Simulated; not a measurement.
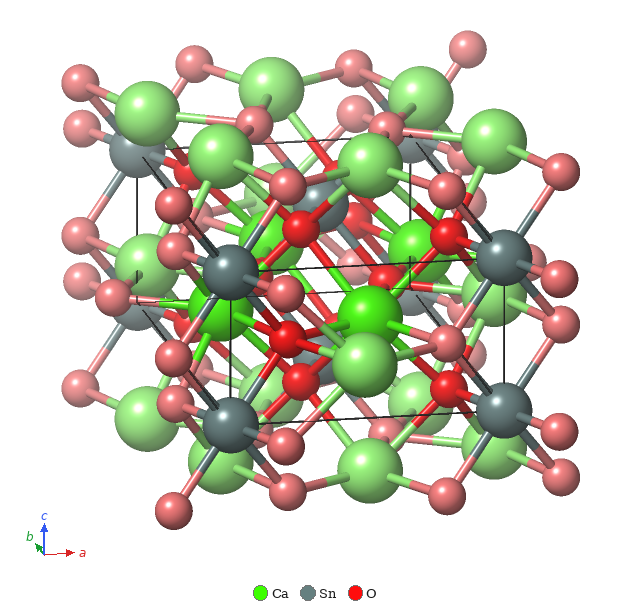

The image is a ball-and-stick drawing of a crystal, viewed slightly off an axis. Atoms at the boundary of the conventional unit cell (the box) are drawn once for each face, edge or corner they touch. Periodic images bonded to atoms of the box are shown as well, in fainter colours.

Cell constants: a = 5.75 Å, b = 9.70 Å, c = 3.27 Å, α = 90.00°, β = 90.00°, γ = 90.00°.

A stick is drawn for Ca–O up to 2.97 Å, O–Sn up to 2.61 Å (cut-off distances).

The composition is Ca2SnO4.

Which space group does it belong to?

Answer. Pbam (No. 55), with Ca on 4h, Sn on 2a, O on 4g and O on 4h.

Which atoms are bonded to Sn?

Answer. Six O in a distorted octahedral arrangement at about 2.0 to 2.1 Å.

What extended units do the bonds make?

Answer. With all bonds counted the structure is a three-dimensional framework. Leaving out the bonds to Ca, what remains is SnO4 chains along [001].

The model was built from a structure as deposited in the Crystallography Open Database. Earlier steps of the study may have refined or changed the cell and positions. An electronic-structure calculation with the program was run on it.

The PBEsol single point behind this (14 atoms in its input) took 6.2 s (wall time) on 4 threads of Intel Xeon Platinum 8375C (Ice Lake), with a peak memory of 0.78 GiB. Launch command: `dft run input.yaml --threads 4 --pin off --max-ram 12288MiB --backend cpu --events-out ev --progress --plain --runs-dir out`. The host was shared with other jobs. The program was a development build.
